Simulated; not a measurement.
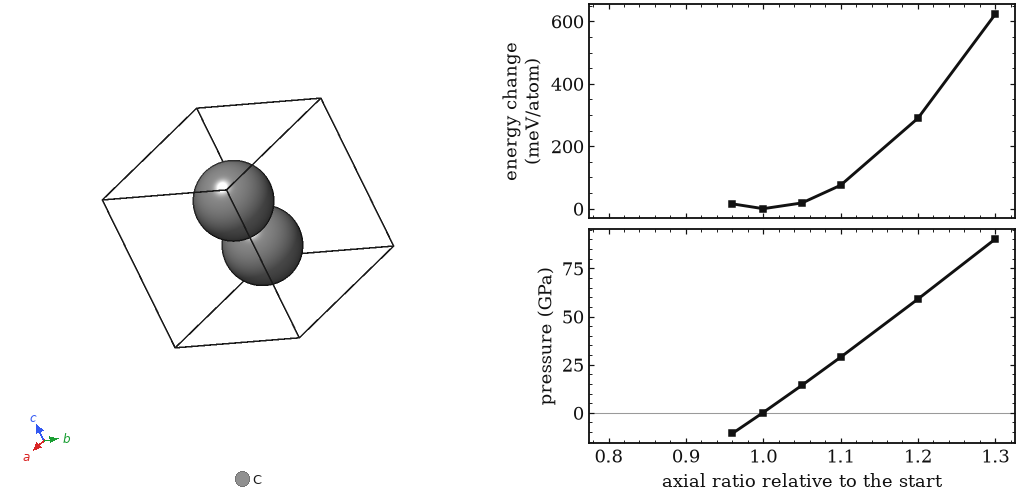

Plotted: energy change and pressure against relative axial ratio for C, space group R-3m (No. 166). The cell is drawn beside the plot.

Structure:
```yaml
crystal:
  lattice:
    - [1.22803, 0.70900, 3.34701]
    - [-1.22803, 0.70900, 3.34701]
    - [0.00000, -1.41800, 3.34701]
  atoms:
    - { symbol: C, position: [0.16400, 0.16400, 0.16400] }
    - { symbol: C, position: [0.83600, 0.83600, 0.83600] }
```

Method: deformation of a crystal at fixed volume, lengths along the axis scaled against those across it, fractional coordinates fixed, by plane-wave density functional theory with PAW datasets, free energies less that of the undisturbed cell, pressure positive in compression; scalar-relativistic. Level: r2SCAN, no spin polarisation.

```
       setting                              value
   wave cutoff                             500 eV
        k mesh                           12×12×12
   occupations                           Gaussian
smearing width                            0.05 eV
       k shift             (0, 0, 0) (mesh steps)
         start                           as given
          path                              axial
axis direction  (0, 0, 1) (Cartesian unit vector)
```

The points at relative axial ratio 0.80, 0.85 and 0.92 are left out of the plot. What values does the calculation give there?

| axial ratio relative to the start | energy change (meV/atom) | pressure (GPa) |
| --- | --- | --- |
| 0.80 | 401 | −49 |
| 0.85 | 218 | −38 |
| 0.92 | 60 | −21 |

Limits of the calculation: reference crystal is not relaxed; the atomic fractions, and in a volume scan the shape, are frozen while scaling, which makes layered, chain and framework solids too stiff.

Timing: 9 of the runs behind this (r2SCAN single point; inputs of 2 atoms) took 4.5 to 7.2 s of wall time each (median 4.8 s), on one thread of Arm Neoverse V1. Launch command: `dft run input.yaml --threads 1 --pin off --max-ram 2560MiB --backend cpu --events-out ev --progress --plain --runs-dir out`. The hosts were shared, and the program was a development build.
